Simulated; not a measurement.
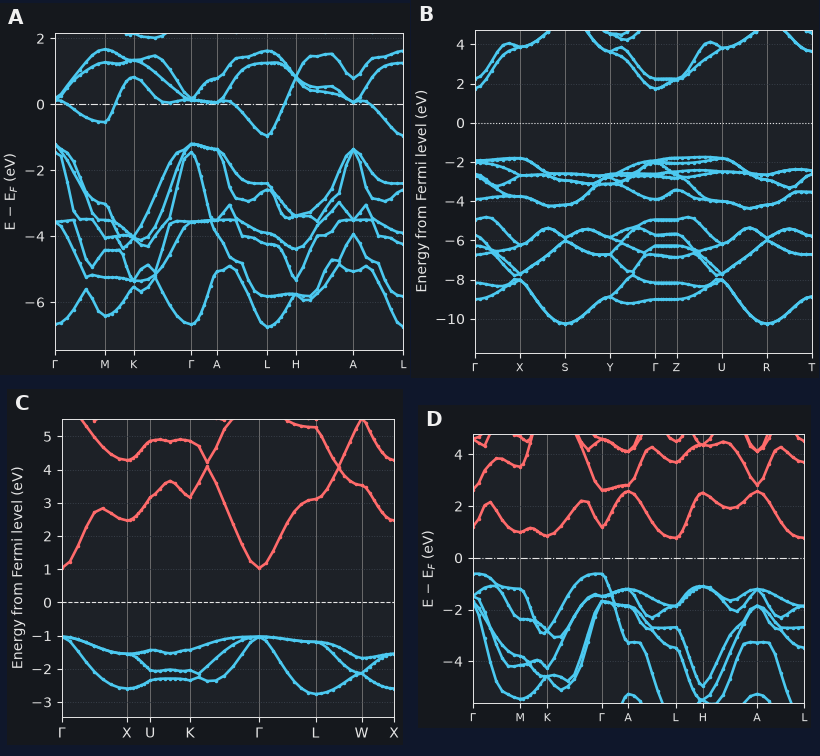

Four computed band structures (energies from the Fermi level, put mid-gap where there is a gap).

**Match each plot to its system.**
1. SnS$_{2}$, space group P-3m1, 3 atoms in the cell; PBE, the program
2. AlClO, space group Pmmn (No. 59), 6 atoms in the cell; PBE, the program
3. LiTiS$_{2}$, space group P-3m1 (No. 164), 4 atoms in the cell; PBE, the program
4. Na$_{2}$Se, space group Fm-3m, 3 atoms in the cell; PBE, the program

A is 3 (LiTiS$_{2}$: metal, path Γ–M–K–Γ–A–L–H–A–L); B is 2 (AlClO: gap 3.5 eV, path Γ–X–S–Y–Γ–Z–U–R–T); C is 4 (Na$_{2}$Se: gap 2.1 eV, path Γ–X–U–K–Γ–L–W–X); D is 1 (SnS$_{2}$: gap 1.2 eV, path Γ–M–K–Γ–A–L–H–A–L).

Run times: 4 timed runs behind this (inputs of 3 to 6 atoms) took 6.5 to 70 s of wall time each, on 1 to 2 threads (processor not recorded). The program was a development build.
